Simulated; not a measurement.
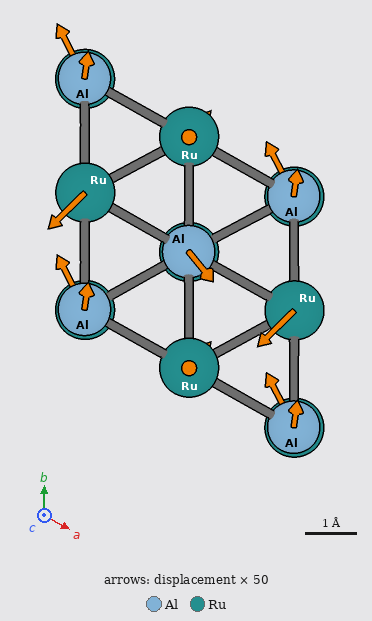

This is a relaxation of crystalline AlRu (set up in P1). The starting structure is drawn; orange arrows show the displacements (the part carried along by the change of the cell is left out), 50 times their true length.

A ball-and-stick model of the cell of the calculation, seen along the c axis.

Case: cell sheared at random, sigma 0.06, atoms nudged by 0.01 Å; relaxed back.

Computed with an electronic-structure code, DFT LDA, scalar-relativistic, plane waves, PAW.

The input:
```yaml
crystal:
  lattice:
    - [-2.9210809733, 2.8523753461, 3.0563927058]
    - [2.6969025749, -2.9484509814, 2.9282899428]
    - [3.0806062383, 3.1079762464, -3.1524683411]
  atoms:
    - { symbol: Al, position: [0.4975529146, 0.5013070872, 0.0018742126] }
    - { symbol: Al, position: [-0.000371131, -0.0024987502, -0.0020257031] }
    - { symbol: Al, position: [-0.0010039809, 0.5018068041, 0.499357069] }
    - { symbol: Al, position: [0.4978082942, -0.0033772071, 0.4977664847] }
    - { symbol: Ru, position: [0.4996853031, 0.5010411471, 0.498952412] }
    - { symbol: Ru, position: [0.002751403, -0.0032118456, 0.4982512922] }
    - { symbol: Ru, position: [0.0035851301, 0.5048777075, 0.0036049388] }
    - { symbol: Ru, position: [0.4999920671, 5.50571e-05, 0.0022192939] }
basis:
  ecutwfc: 420
kpoints:
  mp_grid: { grid: [8, 8, 8] }
hamiltonian:
  xc: lda
scf:
  occupations: { method: gaussian, width: 0.15 }
output:
  forces: true
  stress: true
  eigenvalues: true
relax:
  adjacent_minimum: "off"
  f_tol: 0.01
  max_steps: 80
  cell: { stress_tol: 0.1 }
```

Run as
```bash
dft run input.yaml --threads 2 --pin off --max-ram 5120MiB --backend cpu --events-out ev --progress --plain --runs-dir out
```

> What happened in the run?

Ru6 moves most relative to the cell: 0.026 Å along [−2 2 1]. Largest moves by element: Ru 0.026 Å, Al 0.020 Å. Cell: a 5.100 → 5.116 Å (+0.3 %), b 4.954 → 5.116 Å (+3.3 %), c 5.393 → 5.117 Å (−5.1 %), α 112.2° → 109.5°, β 110.8° → 109.5°, γ 106.9° → 109.5°. Volume +0.3 %. Among the contacts that change: Al1–Ru5 2.716 → 2.558 Å, Al3–Ru7 2.706 → 2.558 Å, Al2–Ru6 2.700 → 2.558 Å, Al1–Ru5 (another image) 2.678 → 2.558 Å. Within 0.06 Å the space group is P-1 at the start and Pm-3m at the end; at a tighter tolerance it can be lower. Over 4 accepted moves (6 points after the start) the energy falls by 57.5 meV per atom. The largest force component goes from 0.43 to under 0.0001 eV/Å. Pressure: 2.38 GPa at the start and 0.00 GPa at the end. At 2 points the geometry stayed and the basis and grid were re-selected for the new cell (energy shift of 0.2 meV per atom at most each time).

The LDA cell relaxation behind this (8 atoms in its input) took 5.5 min of wall time on 2 threads of Intel Xeon Platinum 8259CL (Skylake/Cascade Lake), with a peak memory of 1.1 GiB. The host was shared, so the time is rough. The program was a development build.
